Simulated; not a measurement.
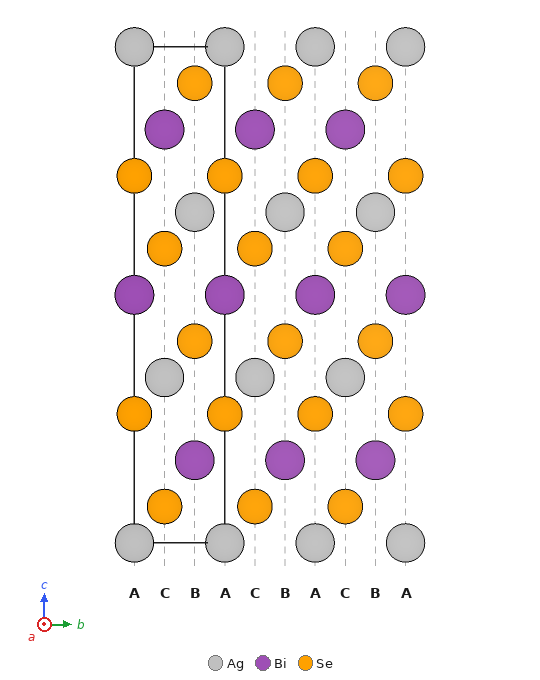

Projection along an edge of the hexagonal mesh, stacking direction c upwards. The dashed lines mark the three columns A (0, 0), B (1/3, 2/3) and C (2/3, 1/3). The sequence starts with the first layer at or above the cell's origin.

AgBiSe2 (space group R-3m, No. 166). Coordinates: a calculation's input that goes back to an entry of the Crystallography Open Database (an earlier step may have relaxed or displaced it).

> List the layers of one repeat.

Ag(A) – Se(C) – Bi(B) – Se(A) – Ag(C) – Se(B) – Bi(A) – Se(C) – Ag(B) – Se(A) – Bi(C) – Se(B) (twelve layers in 19.79 Å).

> How are the Se layers alone stacked?

Se layers alone: CABCAB, the cubic close-packed type.

> Which positions between or in the Se layers do the other atoms fill?

Bi: three octahedral sites; Ag: three octahedral sites in each hexagonal cell.

Timing: the calculation behind this (4 atoms in its input) needed 3.3 min of wall time on one thread (processor not recorded). The program was a development build.
